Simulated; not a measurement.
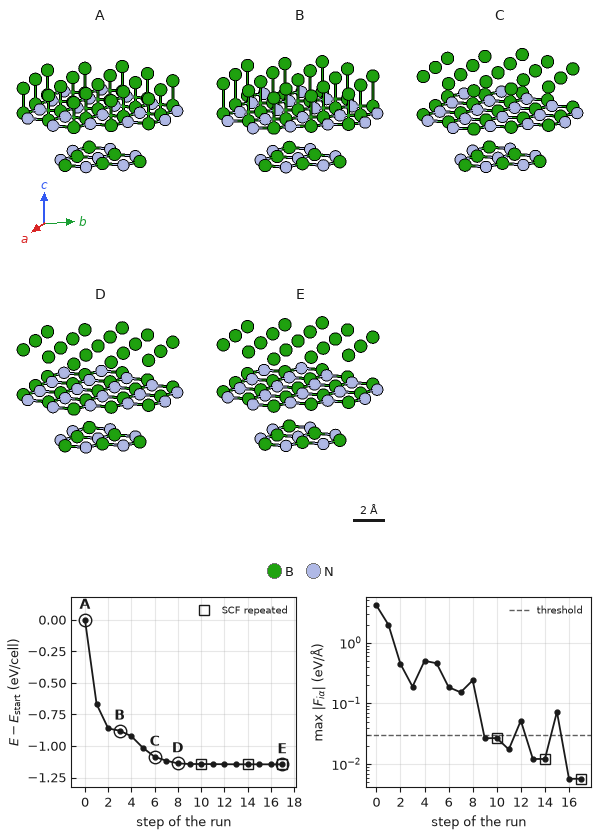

Frames of a constrained relaxation of a slab of composition B6N5 (cut from the P6_3/mmc phase), marked on the history of the run. The picture is a ball-and-stick view of the atoms within 5.8 Å of the atom that moves most (axes of the 3 × 3 repeat of the cell, outlined in the plane, without the vacuum), seen slightly off an axis.

Case: B put at a top B site. The slab is the (0 0 1) face of BN with B on it. 4 atoms are held fixed.

These are results of an electronic-structure code, DFT PBE+D3(BJ), scalar-relativistic, plane waves, PAW, not measurements. Settings: plane-wave cutoff 420 eV; k-point mesh 12 × 12 × 1; occupations gaussian; smearing width 0.05 eV; collinear spin; dipole correction; atoms relaxed in a fixed cell; force threshold 0.03 eV/Å; at most 70 steps.

### What happens along the run?

The atom that moves furthest is a B atom (1.54 Å along the normal (+c)). Largest moves by element: B 1.54 Å, N 0.02 Å. The lattice vectors keep their values. Near-neighbour distances that change, for instance: B–B 1.680 → 3.192 Å. Near contacts open: B–B (1.68 → 3.19 Å). After 14 accepted moves (17 points after the start) the energy has fallen by 1.145 eV per cell of the calculation. The largest force component goes from 4.1 to 0.0057 eV/Å. 3 steps only repeated the SCF at the same geometry. The forces were under the threshold at step 9 (counted from 0), but the run went on from there. The program noted that the starting moments weren't kept. From step 0 to 3: a B atom moves most (0.32 Å), energy −0.879 eV per cell of the calculation. From step 3 to 6: a B atom moves most (0.49 Å), energy −0.207 eV per cell of the calculation. From step 6 to 8: a B atom moves most (0.38 Å), energy −52.2 meV per cell of the calculation. From step 8 to 17: a B atom moves most (0.34 Å), energy −7.8 meV per cell of the calculation.

```
step  E − E(0), meV/atom  largest force component, eV/Å                         note
   0                0.00                         4.1332                             
   1              -60.72                         1.9818                             
   2              -78.26                         0.4472                             
   3              -79.89                         0.1896                             
   4              -83.89                         0.5043                             
   5              -92.31                         0.4604                             
   6              -98.68                         0.1857                             
   7             -101.53                         0.1527                             
   8             -103.42                         0.2408                             
   9             -103.89                         0.0267                             
  10             -103.89                         0.0269  same geometry, SCF repeated
  11             -103.97                         0.0175                             
  12             -104.04                         0.0521                             
  13             -104.10                         0.0122                             
  14             -104.10                         0.0122  same geometry, SCF repeated
  15             -104.11                         0.0729                             
  16             -104.13                         0.0057                             
  17             -104.13                         0.0057  same geometry, SCF repeated
```

Limits of the set-up: the periodic images lie only 2.5 Å apart, so the values are limited by the cell's size.

Run time: the PBE+D3(BJ) relaxation behind this (11 atoms in its input) needed 10 min on one thread of Arm Neoverse V2, with a peak memory of 0.44 GiB. The command was `dft run input.yaml --threads 1 --pin off --max-ram 2560MiB --backend cpu --events-out ev --progress --plain --runs-dir out`. The host was shared, and the program was a development build.
